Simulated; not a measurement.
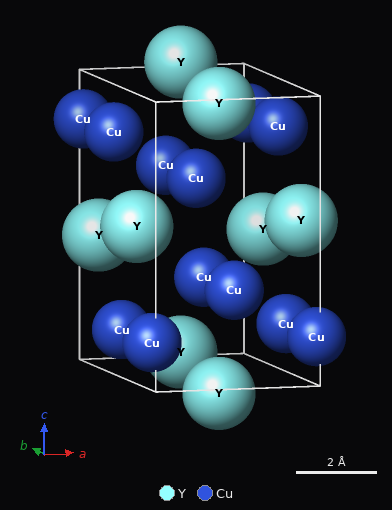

Shown here is a spheres-only view of the crystal, taken slightly off an axis. Lines trace the edges of the conventional unit cell.

The lattice constants are a = 4.30 Å, b = 6.86 Å, c = 7.34 Å, α = 90.00°, β = 90.00°, γ = 90.00°.

The composition is YCu2.

### What lattice type does the structure have?

Body-centred orthorhombic.

### Determine the space group.

Imma (No. 74), with Y on 4e and Cu on 8h.

The initial geometry was a structure as deposited in the Crystallography Open Database. Earlier steps of the study may have refined or changed the cell and positions. It was run through an electronic-structure code as a DFT input.

At this level of theory the cell isn't at rest (stretched, at -4 GPa), so its distances can differ from those at equilibrium, the more so the softer the solid.

Run time: the PBEsol single point behind this (6 atoms in its input) needed 3.7 min of wall time on one thread (processor not recorded). The program was a development build.
